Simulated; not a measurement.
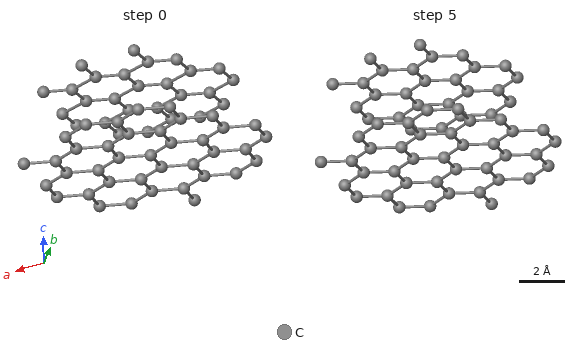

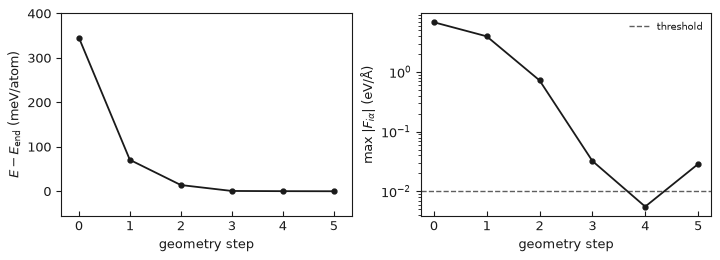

First and last geometry of a relaxation of a crystal of C (set up in P1), with the history of the run. The picture is a ball-and-stick view of the atoms within 5.8 Å of the atom that moves most (axes of the 3 × 3 repeat of the cell, outlined in the plane, without the vacuum), seen from a free direction.

Case: all atoms moved at random, sigma 0.05 Å for each component, cell strained at random, sigma 0.1; relaxed back.

These are results of DFT LDA, scalar-relativistic, plane waves, PAW, not measurements. Settings: plane-wave cutoff 420 eV; k-point mesh 18 × 18 × 1; occupations gaussian; smearing width 0.15 eV; no spin polarisation; cell and atoms relaxed; force threshold 0.01 eV/Å; at most 80 steps.

Read the history and describe the run.

The run was cut off at its time limit before the relaxation converged, so the last structure is only a point on the way. A C atom moves most relative to the cell and the layer's centre: 0.26 Å at 57° to the normal (−c side). In the plane the drawn cell goes a 7.798 → 7.339 Å (−5.9 %), b 7.537 → 7.341 Å (−2.6 %). Near-neighbour distances that change, for instance: C–C 1.641 → 1.413 Å, C–C 1.331 → 1.412 Å, C–C 1.486 → 1.412 Å, C–C 1.451 → 1.412 Å. Bond angles that change, for instance: C–C–C 129.8° → 120.0°, C–C–C 110.5° → 120.0°, C–C–C 112.1° → 120.0°. The space group stays P1 (No. 1). After 5 geometry steps the energy has fallen by 346 meV per atom. The largest force component goes from 6.8 to 0.029 eV/Å. The run took 8.2 min on 2 threads of Intel(R) Xeon(R) Platinum 8259CL CPU @ 2.50GHz (Skylake/Cascade Lake), with other jobs on the host, peak memory 1.1 GiB.

Limits of the set-up: without a dispersion correction the spacing of layers or molecules that only dispersion holds together is unreliable.
